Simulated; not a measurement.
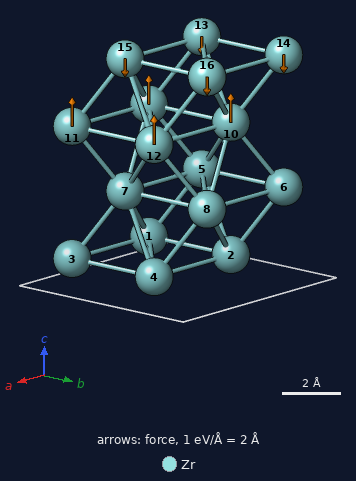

Starting geometry of a slab of composition Zr (cut from the P6_3/mmc phase) with the computed forces as orange arrows. A ball-and-stick model of the cell of the calculation, outlined in the plane, without the vacuum, seen from a free direction.

Case: clean slab, lower planes held. The slab is the (0 0 1) face of Zr. 8 atoms are held fixed.

These are results of DFT PBE+D3(BJ), scalar-relativistic, plane waves, PAW, not measurements.

Input
```yaml
crystal:
  lattice:
    - [6.3710095762, 0.0, 0.0]
    - [-3.1855047881, 5.5174561408, 0.0]
    - [0.0, 0.0, 23.6651285392]
  atoms:
    - { symbol: Zr, position: [0.3333333333, 0.1666666667, 0.3380501393] }
    - { symbol: Zr, position: [0.3333333333, 0.6666666667, 0.3380501393] }
    - { symbol: Zr, position: [0.8333333333, 0.1666666667, 0.3380501393] }
    - { symbol: Zr, position: [0.8333333333, 0.6666666667, 0.3380501393] }
    - { symbol: Zr, position: [0.1666666667, 0.3333333333, 0.4460167131] }
    - { symbol: Zr, position: [0.1666666667, 0.8333333333, 0.4460167131] }
    - { symbol: Zr, position: [0.6666666667, 0.3333333333, 0.4460167131] }
    - { symbol: Zr, position: [0.6666666667, 0.8333333333, 0.4460167131] }
    - { symbol: Zr, position: [0.3333333333, 0.1666666667, 0.5539832869] }
    - { symbol: Zr, position: [0.3333333333, 0.6666666667, 0.5539832869] }
    - { symbol: Zr, position: [0.8333333333, 0.1666666667, 0.5539832869] }
    - { symbol: Zr, position: [0.8333333333, 0.6666666667, 0.5539832869] }
    - { symbol: Zr, position: [0.1666666667, 0.3333333333, 0.6619498607] }
    - { symbol: Zr, position: [0.1666666667, 0.8333333333, 0.6619498607] }
    - { symbol: Zr, position: [0.6666666667, 0.3333333333, 0.6619498607] }
    - { symbol: Zr, position: [0.6666666667, 0.8333333333, 0.6619498607] }
basis:
  ecutwfc: 420
kpoints:
  mp_grid: { grid: [4, 4, 1] }
hamiltonian:
  xc: pbe
  dispersion: d3bj
scf:
  occupations: { method: gaussian, width: 0.1 }
output:
  forces: true
  eigenvalues: true
  write_density: true
  write_potential: true
  elf: true
  volumetric_format: npy
relax:
  adjacent_minimum: "off"
  f_tol: 0.03
  max_steps: 70
  constraints: [{ sites: [0, 1, 2, 3, 4, 5, 6, 7] }]
efield:
  axis: 3
  dipole_correction: true
  ramp_width: 0.04
```

Command:
```bash
dft run input.yaml --threads 4 --pin off --max-ram 12288MiB --backend cpu --events-out ev --progress --plain --runs-dir out
```

**Is this structure relaxed? If not, where do the atoms go?**

It isn't relaxed: the largest force vector, on Zr atoms, is 0.58 eV/Å. The atoms end up moving mostly along the starting forces (cosine between the two patterns 0.99). After 3 geometry steps the energy has fallen by 0.126 eV per cell of the calculation. The largest force component left free by the constraints goes from 0.58 to 0.0039 eV/Å. The largest moves, 0.079 Å, are those of Zr9, Zr10, Zr11 and Zr12. Zr9 goes along the normal (+c). The cell stays as it was. Some distances before and after: Zr10–Zr13 3.148 → 3.056 Å, Zr5–Zr10 3.148 → 3.213 Å.

A run of the PBE+D3(BJ) relaxation behind this (16 atoms in its input) took 69 s of wall time on 4 threads of Intel Xeon at 2.7 GHz, with a peak memory of 1.8 GiB. The host was shared with other jobs. The program was a development build.
